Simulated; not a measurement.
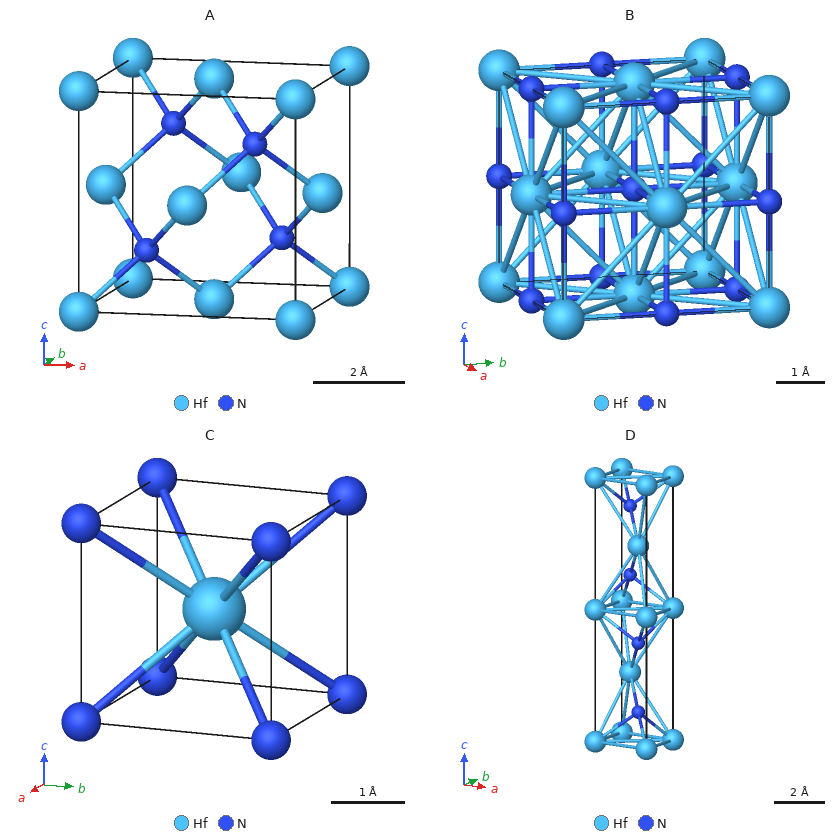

Four structures of HfN, each relaxed to rest (conventional cells in solid outline, small ones repeated, each panel with its own scale). Method: DFT PBE, scalar-relativistic, plane waves, PAW, without spin polarisation.

> What are the structures shown?

A: zinc blende (sphalerite type), F-43m; B: rock salt (NaCl type), Fm-3m; C: caesium chloride (CsCl, B2) type, Pm-3m; D: 8 atoms a cell on a primitive hexagonal lattice, P6_3/mmc.

> Which of these is lowest in energy, and how far above it do the others lie?

D, then B (+20 meV/atom), A (+268 meV/atom) and C (+1009 meV/atom), energies at zero smearing.

> Collect the results in a table.

| panel | structure | E − E(lowest) (meV/atom) | volume (Å³/atom) | gap (eV) |
| --- | --- | --- | --- | --- |
| D | P6_3/mmc | 0 | 11.8 | metal |
| B | Fm-3m | 20 | 11.8 | metal |
| A | F-43m | 268 | 14.8 | metal |
| C | Pm-3m | 1009 | 11.3 | metal |

Some of these may be structure types tried for this composition rather than known phases, and the most stable form need not be among them. Gaps are taken on the k-mesh, the band path or extra points of each run.

Wall times: PBE single point (6 atoms), 3.7 s on 2 threads; PBE cell relaxation (3 runs, 2 to 8 atoms), 20 s to 3.7 min each on one thread. They ran on various Arm Neoverse and Intel Xeon processors. The times give a sense of scale, and aren't a controlled comparison. The hosts were shared, so the times are rough. The program was a development build.
